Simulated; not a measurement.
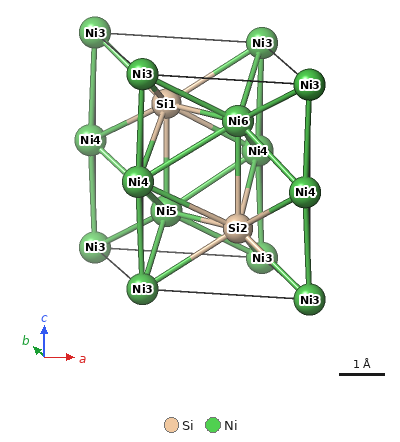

Fig. 1: The input geometry of run 1 (ball-and-stick view of the cell of the calculation, seen slightly off an axis; atoms are numbered from 1 in the order of the input). Near neighbours in the crystal (not all of them lie inside the picture): Si has 11 Ni at 2.21 to 2.62 Å; Ni has 8 Ni at 2.45 to 2.62 Å and 6 Si at 2.45 to 2.62 Å; Ni has 6 Ni at 2.45 to 2.62 Å and 5 Si at 2.21 to 2.47 Å.

## What a change does: single-point calculation on Ni₂Si

System: Ni₂Si (6 atoms in the cell).
Method of run 1: DFT PBE, scalar-relativistic, plane waves, PAW, spin-polarised.

The structure derives from an entry of the Crystallography Open Database. Text and figures count atoms from 1; the logs count them from 0 in places.

## Input file, run 1
```yaml
crystal:
  lattice:
    - [3.836, 0.0, 0.0]
    - [-1.918, 3.3220734489, 0.0]
    - [0.0, 0.0, 4.948]
  atoms:
    - { symbol: Si, position: [0.3333333333, 0.6666666667, 0.75] }
    - { symbol: Si, position: [0.6666666667, 0.3333333333, 0.25] }
    - { symbol: Ni, position: [0.0, 0.0, 0.0] }
    - { symbol: Ni, position: [-0.0295359444, -0.0097606424, 0.4996273046] }
    - { symbol: Ni, position: [0.3333333333, 0.6666666667, 0.25] }
    - { symbol: Ni, position: [0.6666666667, 0.3333333333, 0.75] }
magnetization:
  spin_polarized: true
basis:
  ecutwfc: 500
  fft_grid_basis: typed
kpoints:
  mp_grid: { grid: [12, 12, 8] }
hamiltonian:
  xc: pbe
scf:
  occupations: { method: gaussian, width: 0.05 }
output:
  forces: true
  stress: true
  eigenvalues: true
  bader: true
  write_density: true
  volumetric_format: npy
  populations: true
```

Launched with:
```bash
dft run input.yaml --threads 2 --pin off --max-ram 4096MiB --backend cpu --events-out ev --progress --plain --runs-dir out
```

Hardware: 2 threads of Intel Xeon (Granite Rapids), 32 GiB of memory available, shared host.

## Output, shortened to warnings, some set-up lines, iterations and results (run 1)
```
Basis set: ecut = 500 eV, 1585 PW (Γ), exchange–correlation on 60×60×80 points (8 copies of the dense FFT grid, shifted against one another)
Symmetry: 1 space group operations
k-points: 580 of 1152 (time reversal used)
Initial density: superposition of atomic densities (chi_scale 0.1, normalization cell, long waves kept (reshape's long-wave potential 0.00 eV rms))
[...]
SCF iter   1: F=—  HF=-24634.211769 eV  |F-HF|=—  |Δ(HF+E_count)|=         —  Δρ=4.58e-2 (↑4.58e-2 ↓4.58e-2)  dr2=4.56e0  dr2_m=0.00e0  M=0.000 μB ∫|m|=0.000 μB  β_m=0.30  …
SCF iter   2: F=—  HF=-24630.965345 eV  |F-HF|=—  |Δ(HF+E_count)|=    3.25e0  Δρ=1.04e-1 (↑8.18e-2 ↓1.04e-1)  dr2=5.21e-1  dr2_m=4.86e0  M=3.658 μB ∫|m|=3.658 μB  …
SCF iter   3: F=—  HF=-24633.344531 eV  |F-HF|=—  |Δ(HF+E_count)|=         —  Δρ=5.68e-2 (↑5.57e-2 ↓5.68e-2)  dr2=6.72e-1  dr2_m=1.70e0  M=1.004 μB ∫|m|=1.087 μB  β_m=0.30  …
SCF iter   4: F=—  HF=-24633.351104 eV  |F-HF|=—  |Δ(HF+E_count)|=   6.57e-3  Δρ=4.95e-2 (↑3.89e-2 ↓4.95e-2)  dr2=5.73e-1  dr2_m=1.05e0  M=0.875 μB ∫|m|=0.951 μB  β_m=0.65  …
SCF iter   5: F=—  HF=-24633.672638 eV  |F-HF|=—  |Δ(HF+E_count)|=   3.22e-1  Δρ=4.45e-2 (↑4.45e-2 ↓3.06e-2)  dr2=1.95e0  dr2_m=3.33e-2  M=0.359 μB ∫|m|=0.433 μB  β_m=0.46  …
[... 10 lines ...]
SCF iter  16: F=—  HF=-24633.356347 eV  |F-HF|=—  |Δ(HF+E_count)|=   1.00e-5  Δρ=5.09e-5 (↑5.09e-5 ↓5.09e-5)  dr2=5.30e-6  dr2_m=0.00e0  M=0.000 μB ∫|m|=0.000 μB  β_m=0.40  …
SCF iter  17: F=—  HF=-24633.356348 eV  |F-HF|=—  |Δ(HF+E_count)|=   1.01e-6  Δρ=5.61e-5 (↑5.61e-5 ↓5.61e-5)  dr2=6.60e-6  dr2_m=0.00e0  M=0.000 μB ∫|m|=0.000 μB  β_m=0.40  …
SCF iter  18: F=—  HF=-24633.356348 eV  |F-HF|=—  |Δ(HF+E_count)|=   5.23e-7  Δρ=2.09e-5 (↑2.09e-5 ↓2.09e-5)  dr2=1.31e-6  dr2_m=0.00e0  M=0.000 μB ∫|m|=0.000 μB  β_m=0.59  …
SCF iter  19: F=-24633.356347 eV  HF=-24633.356347 eV  |F-HF|=1.18e-8  |Δ(HF+E_count)|=   4.17e-7  Δρ=2.43e-6 (↑2.43e-6 ↓2.43e-6)  dr2=1.54e-8  dr2_m=0.00e0  M=0.000 μB …
SCF 1 converged in 19 iterations: F = -24633.356347 eV  dr2 = 1.54e-8
SCF converged after 19 iterations
Magnetization: 0.0000 μB (40.0000 up, 40.0000 down)
Absolute magnetization: 0.0000 μB (∫|ρ↑−ρ↓|)
Spin contamination: 0.0000 ħ² per cell (⟨S²⟩ above its minimum at these occupations)
Per-site moments (μB) at R_I (Å): [(0.0, 0.9135701983561428), (0.0, 0.9135701983561428), (0.0, 1.0205979776163), (0.0, 1.0109157023431805), (0.0, 0.9135701983561428), (0.0, 0.9135701983561428)]
Free energy (F): -24633.356347 eV
Harris-Foulkes:  -24633.356347 eV  (|F-HF|=1.18e-8)
Internal energy: -24633.351950 eV  (E = F + TS)
E sigma→0 (E₀):  -24633.354148 eV
Entropy (-TS):   -0.004397 eV (-0.733 meV/atom)
Fermi energy:    18.012853 eV
--- Per-component energies (eV) ---
  E_band       = -1086.569685
  E_kinetic    = 1233.893227
  E_local      = -15719.427355  (includes V_loc(G=0)·N_el)
  E_nonlocal   = 2599.588135
  E_hartree    = 6732.680523
  E_xc         = -458.298093
  E_vxc        = -542.825492  (∫ρ·V_xc dr)
  E_paw        = -7553.443927  (= ΣΔE_a)
  E_vpaw       = -2123.168260  (= ΣTr[D̂ρ^β])
  E_aug_tail   = 0.000876  (compensation charges beyond the density's cutoff)
  E_ewald      = -11468.345335
  E_smearing   = -0.004397  (= −TS)
  E_closure    = 0.000000  (closes the sum)
  Σ components = -24633.356347   (vs F -24633.356347, Δ=0.00e0)
--- Forces (eV/Å), atoms counted from 1 ---
  atom   1  Si    -0.12952230    -0.05680003     0.02238757
  atom   2  Si    -0.10464008    -0.02335280    -0.02166782
  atom   3  Ni     0.09059630     0.03107151    -0.01422512
  atom   4  Ni     0.64738511     0.22207590     0.02783953
  atom   5  Ni    -0.28131409    -0.12312127    -0.05537170
  atom   6  Ni    -0.22250319    -0.04987260     0.04103795
  max |Σ_I F_I| component: 1.74e-6 eV/Å
--- Stress (GPa, compression-positive) ---
       13.492128       0.115814       0.110081
        0.115814      13.208919       0.134018
        0.110081       0.134018       8.239067
  P = ⅓ Tr σ = 11.6467 GPa (116.467 kbar)
--- Löwdin populations: 6 sites ---
  site symbol       q [e]    m [muB]
     0     Si      4.4255     0.0000
     1     Si      4.4254     0.0000
     2     Ni     17.5483     0.0000
     3     Ni     17.5491     0.0000
     4     Ni     17.5877     0.0000
     5     Ni     17.5877     0.0000
  spilling = 0.010953 (of n_electrons = 80.000000)
--- Bader charges: 6 sites ---
  site symbol  charge [e]  shift [e]    m [muB]
     0     Si      0.6487     0.0010     0.0000
     1     Si      0.6487     0.0011     0.0000
     2     Ni     -0.0507     0.0023     0.0000
     3     Ni     -0.0567     0.0022     0.0000
     4     Ni     -0.5947     0.0012     0.0000
     5     Ni     -0.5952     0.0012     0.0000
  estimated error of the sums over rays = 9.6e-4 e
```

The input of run 2 differs as follows (lines with − go, lines with + come):
```diff
-    - { symbol: Ni, position: [-0.0295359444, -0.0097606424, 0.4996273046] }
+    - { symbol: Ni, position: [0.0, 0.0, 0.5] }
+total_charge: -0.1
```

What does this change do to the results?

The total energies belong to different systems, so their difference says nothing on which is more stable or more accurate. The pressure goes from 11.65 to 10.00 GPa. The largest force goes from 0.685 to 0.000 eV/Å. A charged cell is computed with a uniform neutralising background, so its energy and pressure depend on the cell and aren't those of a real crystal. The SCF takes 16 iterations against 19. The irreducible k-points go from 580 to 95. On the same kind of shared host run 2 took about 0.18 times as long.

## Output, shortened to warnings, some set-up lines, iterations and results (run 2)
```
Basis set: ecut = 500 eV, 1585 PW (Γ), exchange–correlation on 60×60×80 points (8 copies of the dense FFT grid, shifted against one another)
Symmetry: 24 space group operations
k-points: 95 of 1152
Initial density: superposition of atomic densities (chi_scale 0.1, normalization cell, long waves kept (reshape's long-wave potential 0.00 eV rms))
[...]
SCF iter   1: F=—  HF=-24632.122763 eV  |F-HF|=—  |Δ(HF+E_count)|=         —  Δρ=3.38e-2 (↑3.38e-2 ↓3.38e-2)  dr2=2.70e0  dr2_m=0.00e0  M=0.000 μB ∫|m|=0.000 μB  β_m=0.30  …
SCF iter   2: F=—  HF=-24629.158726 eV  |F-HF|=—  |Δ(HF+E_count)|=    2.96e0  Δρ=1.02e-1 (↑8.15e-2 ↓1.02e-1)  dr2=4.61e-1  dr2_m=4.74e0  M=3.614 μB ∫|m|=3.614 μB  …
SCF iter   3: F=—  HF=-24631.495624 eV  |F-HF|=—  |Δ(HF+E_count)|=         —  Δρ=5.71e-2 (↑5.45e-2 ↓5.71e-2)  dr2=6.11e-1  dr2_m=1.68e0  M=0.981 μB ∫|m|=1.064 μB  β_m=0.30  …
SCF iter   4: F=—  HF=-24631.541031 eV  |F-HF|=—  |Δ(HF+E_count)|=   4.54e-2  Δρ=4.93e-2 (↑3.97e-2 ↓4.93e-2)  dr2=5.05e-1  dr2_m=1.07e0  M=0.818 μB ∫|m|=0.903 μB  β_m=0.60  …
SCF iter   5: F=—  HF=-24631.879056 eV  |F-HF|=—  |Δ(HF+E_count)|=   3.38e-1  Δρ=4.39e-2 (↑4.39e-2 ↓3.87e-2)  dr2=2.54e0  dr2_m=5.78e-2  M=0.270 μB ∫|m|=0.346 μB  β_m=0.44  …
[... 7 lines ...]
SCF iter  13: F=—  HF=-24631.586154 eV  |F-HF|=—  |Δ(HF+E_count)|=   4.78e-6  Δρ=3.73e-4 (↑3.73e-4 ↓3.73e-4)  dr2=2.46e-4  dr2_m=0.00e0  M=0.000 μB ∫|m|=0.000 μB  β_m=0.38  …
SCF iter  14: F=—  HF=-24631.586131 eV  |F-HF|=—  |Δ(HF+E_count)|=   2.22e-5  Δρ=2.42e-5 (↑2.42e-5 ↓2.42e-5)  dr2=1.32e-6  dr2_m=0.00e0  M=0.000 μB ∫|m|=0.000 μB  β_m=0.69  …
SCF iter  15: F=—  HF=-24631.586131 eV  |F-HF|=—  |Δ(HF+E_count)|=   3.57e-7  Δρ=2.32e-5 (↑2.32e-5 ↓2.32e-5)  dr2=1.08e-6  dr2_m=0.00e0  M=0.000 μB ∫|m|=0.000 μB  β_m=0.77  …
SCF iter  16: F=-24631.586131 eV  HF=-24631.586131 eV  |F-HF|=1.58e-8  |Δ(HF+E_count)|=   2.21e-7  Δρ=6.55e-6 (↑6.55e-6 ↓6.55e-6)  dr2=5.85e-8  dr2_m=0.00e0  M=0.000 μB …
SCF 1 converged in 16 iterations: F = -24631.586131 eV  dr2 = 5.85e-8
SCF converged after 16 iterations
Magnetization: 0.0000 μB (40.0500 up, 40.0500 down)
Absolute magnetization: 0.0000 μB (∫|ρ↑−ρ↓|)
Spin contamination: 0.0000 ħ² per cell (⟨S²⟩ above its minimum at these occupations)
Per-site moments (μB) at R_I (Å): [(0.0, 0.9135701984498522), (0.0, 0.9135701984498522), (0.0, 1.0205250000000001), (0.0, 1.0205250000000001), (0.0, 0.9135701984498522), (0.0, 0.9135701984498522)]
Free energy (F): -24631.586131 eV
Harris-Foulkes:  -24631.586131 eV  (|F-HF|=1.58e-8)
Internal energy: -24631.582091 eV  (E = F + TS)
E sigma→0 (E₀):  -24631.584111 eV
Entropy (-TS):   -0.004040 eV (-0.673 meV/atom)
Fermi energy:    18.064918 eV
--- Per-component energies (eV) ---
  E_band       = -1083.053801
  E_kinetic    = 1235.839378
  E_local      = -15715.178405  (includes V_loc(G=0)·N_el)
  E_nonlocal   = 2601.568630
  E_hartree    = 6732.130313
  E_xc         = -459.315223
  E_vxc        = -544.155680  (∫ρ·V_xc dr)
  E_paw        = -7554.730815  (= ΣΔE_a)
  E_vpaw       = -2125.355094  (= ΣTr[D̂ρ^β])
  E_aug_tail   = 0.000864  (compensation charges beyond the density's cutoff)
  E_ewald      = -11471.896832
  E_smearing   = -0.004040  (= −TS)
  E_closure    = 0.000000  (closes the sum)
  E_deformation_potential = -2.699435  (in the stress; not in F)
  Σ components = -24631.586131   (vs F -24631.586131, Δ=0.00e0)
--- Forces (eV/Å), atoms counted from 1 ---
  atom   1  Si    -0.00000000    -0.00000000     0.00000000
  atom   2  Si     0.00000000    -0.00000000     0.00000000
  atom   3  Ni    -0.00000000     0.00000000    -0.00000000
  atom   4  Ni     0.00000000     0.00000000     0.00000000
  atom   5  Ni    -0.00000000     0.00000000     0.00000000
  atom   6  Ni     0.00000000    -0.00000000     0.00000000
  max |Σ_I F_I| component: 3.70e-17 eV/Å
--- Stress (GPa, compression-positive) ---
       11.587394       0.000000       0.000000
        0.000000      11.587394       0.000000
        0.000000       0.000000       6.830318
  P = ⅓ Tr σ = 10.0017 GPa (100.017 kbar)
--- Löwdin populations: 6 sites ---
  site symbol       q [e]    m [muB]
     0     Si      4.4482     0.0000
     1     Si      4.4482     0.0000
     2     Ni     17.5597     0.0000
     3     Ni     17.5597     0.0000
     4     Ni     17.5970     0.0000
     5     Ni     17.5970     0.0000
  spilling = 0.011114 (of n_electrons = 80.100000)
--- Bader charges: 6 sites ---
  site symbol  charge [e]  shift [e]    m [muB]
     0     Si      0.6255     0.0012     0.0000
     1     Si      0.6255     0.0012     0.0000
     2     Ni     -0.0647     0.0023     0.0000
     3     Ni     -0.0647     0.0023     0.0000
     4     Ni     -0.6108     0.0011     0.0000
     5     Ni     -0.6109     0.0011     0.0000
[...]
```

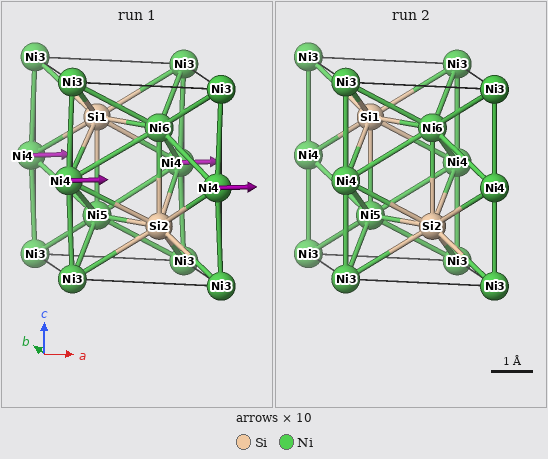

Fig. 2: The two input geometries at one scale (ball-and-stick view of the cell of the calculation, seen slightly off an axis). The pink arrows on the first give the shifts of the atoms relative to the cell, magnified 10 times. Ni4 moves most: 0.10 Å. Si stays in place. The lattice vectors keep their values. Among the contacts that change: Ni4–Ni6 2.624 → 2.537 Å, Ni4–Ni5 2.451 → 2.537 Å, Si2–Ni4 2.622 → 2.537 Å, Si1–Ni4 2.453 → 2.537 Å.

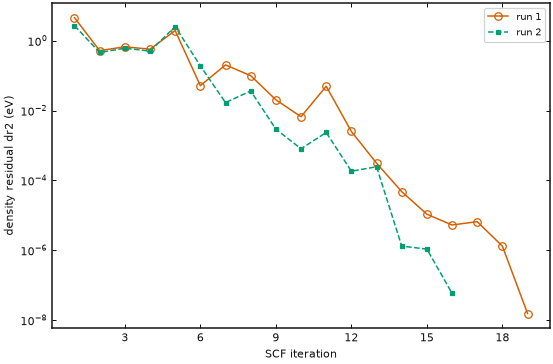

Fig. 3: Convergence of the two runs: density residual dr2 against the SCF iteration. Run 1 takes 19 iterations in all, and run 2 takes 16.

## The two runs side by side

```csv
quantity,run 1,run 2
outcome,converged,converged
free energy per atom (eV),−4105.5594,−4105.2644
"energy per atom, smearing taken to zero (eV)",−4105.5590,−4105.2640
gap on the mesh (eV),0.00,0.00
net moment of the cell (μB),0.00,0.00
absolute moment of the cell (μB),0.00,0.00
pressure (GPa),11.65,10.00
largest force (eV/Å),0.685,0.000
SCF iterations,19,16
irreducible k-points,580,95
plane waves at Γ,1585,1585
wall time (shared host),3.1 min,34 s
```

For both runs: Warnings: spin is on but no starting moments are given. For run 1: The cell is under a pressure of 11.6 GPa at this level, so it is not at its equilibrium volume.
